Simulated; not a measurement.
## NiH: an electron-density study

Space group Fm-3m; the calculation finds a residual pressure of about 8 GPa at this fixed cell; computed without spin polarisation. The cell comes from a database of computed structures, not from a measurement.

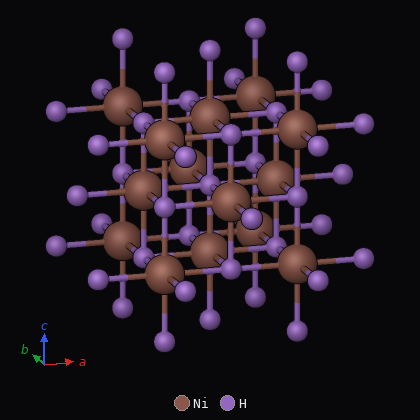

The conventional cell.

```
CELL_PARAMETERS angstrom
3.67734 0.00000 0.00000
0.00000 3.67734 0.00000
0.00000 0.00000 3.67734
ATOMIC_POSITIONS crystal
Ni 0.00000 0.00000 0.00000
Ni 0.50000 0.50000 0.00000
Ni 0.50000 0.00000 0.50000
Ni 0.00000 0.50000 0.50000
H 0.50000 0.00000 0.00000
H 0.00000 0.50000 0.00000
H 0.00000 0.00000 0.50000
H 0.50000 0.50000 0.50000
```

Computed with DFT PBE, scalar-relativistic, plane waves, PAW.

Core electrons are frozen (PAW), so the maps are meaningful between the atoms, not at the nuclei.

Part 1: Bonding charge

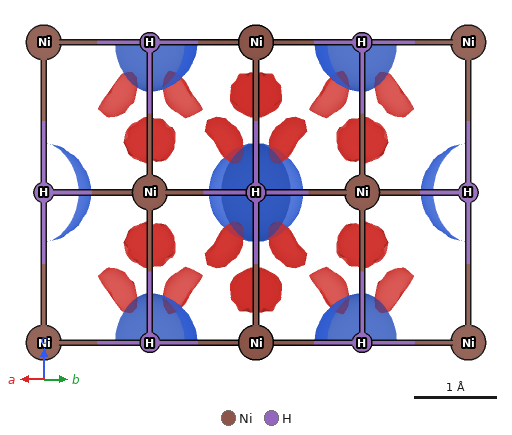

Deformation density (self-consistent density less superposed neutral spherical atoms): blue surfaces at +0.02 and red ones at −0.02 e/Å³, in the conventional cell seen along [110] (the regions close to the nuclei are left out). Cores are masked to 0.8 Å (Ni) and 0.4 Å (H).

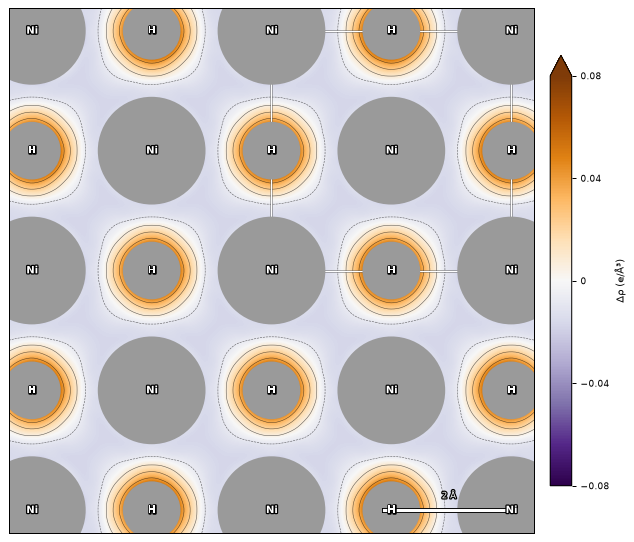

Second picture: a map on the (010) plane of the conventional cell, with grey discs over the atomic cores.

Q: What does the deformation density say about the bonding?

A: H–Ni (1.84 Å): Δρ is −0.012 e/Å³ at the midpoint (close to a masked core, so read it with care).
- Ni–Ni (2.60 Å): Δρ is −0.017 e/Å³ at the midpoint.
- Over the whole cell, outside the masked cores, the largest gain lies at the edge of the masked core of H, and the largest loss, 0.02 e/Å³, lies 1.2 Å from a nickel nucleus and 1.4 Å from a hydrogen one.
- The rearranged charge, half the integral of |Δρ|, is about 0.07 e an atom.
- Bader charges: Ni +0.22 and H −0.22 e.

Part 2: Moving an atom

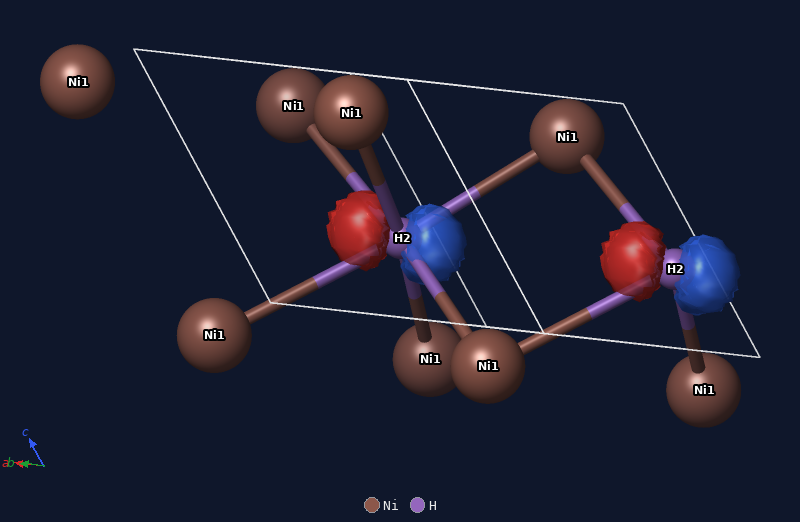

NiH: one atom of the 2-atom cell (and its periodic copies) was moved a little. Density after less density before, blue at +0.1 and red at −0.1 e/Å³, seen at an oblique angle; cell a = 2.60 Å, b = 2.60 Å, c = 2.60 Å, α = 60.00°, β = 60.00°, γ = 60.00°. The lobes lie largely inside the PAW sphere, where the density is a smoothed one.

Q: Find the displaced atom and its direction.

A: H2 moved towards the blue lobe, to the right in the picture. In the run the shift was 0.10 Å roughly along [−1 −1 0] in the axes of the cell drawn.

Q: How much does the computed force on the atom change?

A: The force on it changes by 0.13 eV/Å along the move, against it: a stiffness of about 1.3 eV/Å² for this sublattice shift.

Part 3: Change of volume

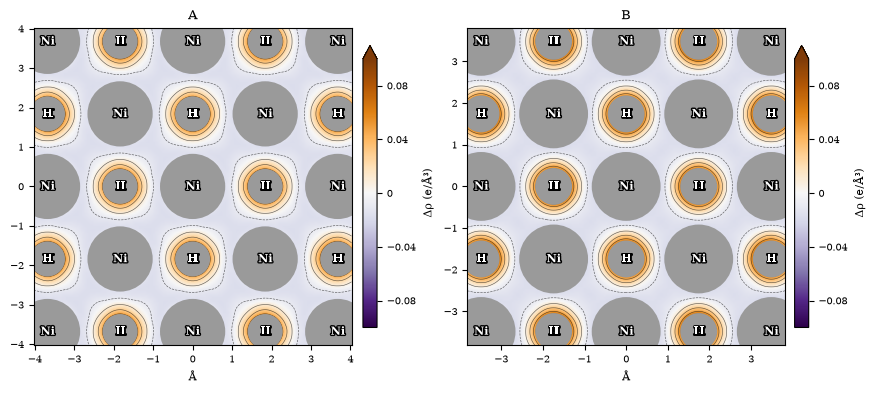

NiH: deformation density on the (100) plane of the conventional cell at two volumes, with the same fractional coordinates and one colour scale. Grey discs cover the cores.

Q: Which panel is the larger cell, by how much, and what changes?

A: A is the larger cell: B has 85 % of the volume of A.
From A to B, Ni–Ni goes from 2.60 to 2.46 Å, and Δρ at its midpoint stays at −0.017 e/Å³.
The pressure is 8 GPa in A and 62 GPa in B.
Bader charges in A: Ni +0.22 and H −0.22 e; in B: Ni +0.19 and H −0.19 e.
The rearranged charge is 0.07 e an atom in A and 0.06 e in B.

Part 4: Putting it together

The two pressures give a mean stiffness −ΔP/Δln V of about 331 GPa over this range, with the atoms held at their fractional positions.

Run times: 15 s (base cell), 56 s (moved atom) and 14 s (scaled cell), on 1 thread of Arm Neoverse V1, on a shared host.
